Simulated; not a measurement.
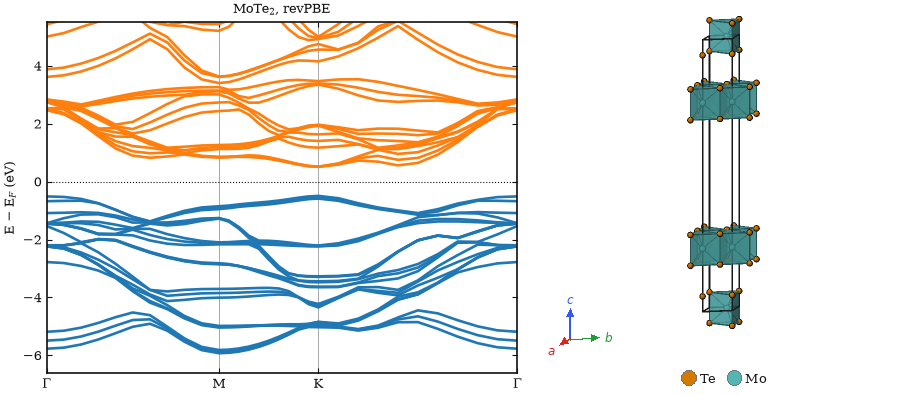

Band structure, beside the structure. Energies are counted from the Fermi level.

System: a slab of MoTe$_{2}$, 9 atoms in the cell.

Level of theory: revPBE, built-in PAW, no spin polarisation, no spin-orbit coupling, 9×9×1 k mesh, 420 eV cutoff, Fermi-Dirac smearing of 0.05 eV.

**Read off the fundamental gap and say whether it is direct.**

The material is gapped. The gap along this path is 1.00 eV and direct: both edges lie at K. At Γ the top valence band lies only 0.02 eV lower.

**How many bands meet at the valence-band top?**

The top valence level at K is a single band, not degenerate (spin aside). The next level lies only 0.05 eV lower.

**How much do the top valence band and the lowest conduction band disperse along the path?**

The top valence band spans 0.9 eV and the lowest conduction band 2.0 eV.

**What are the direct gaps at M, K and Γ?**

The direct gaps are 1.68 eV at M, 1.00 eV at K and 2.98 eV at Γ.

Spin-orbit coupling is left out, which matters for Te and Mo. The PAW data sets were made with another functional. The spacing between the layers, which shifts such gaps, was taken as given. LDA, GGA and most meta-GGA functionals understate gaps.

The revPBE band structure behind this (9 atoms in its input) took 49 s of wall time on 4 threads of Intel Xeon Platinum 8259CL (Skylake/Cascade Lake), with a peak memory of 2.1 GiB. Launch command: `dft run input.yaml --threads 4 --pin off --max-ram 11264MiB --backend cpu --events-out ev --progress --plain --runs-dir out`. The host was shared with other jobs. The program was a development build.
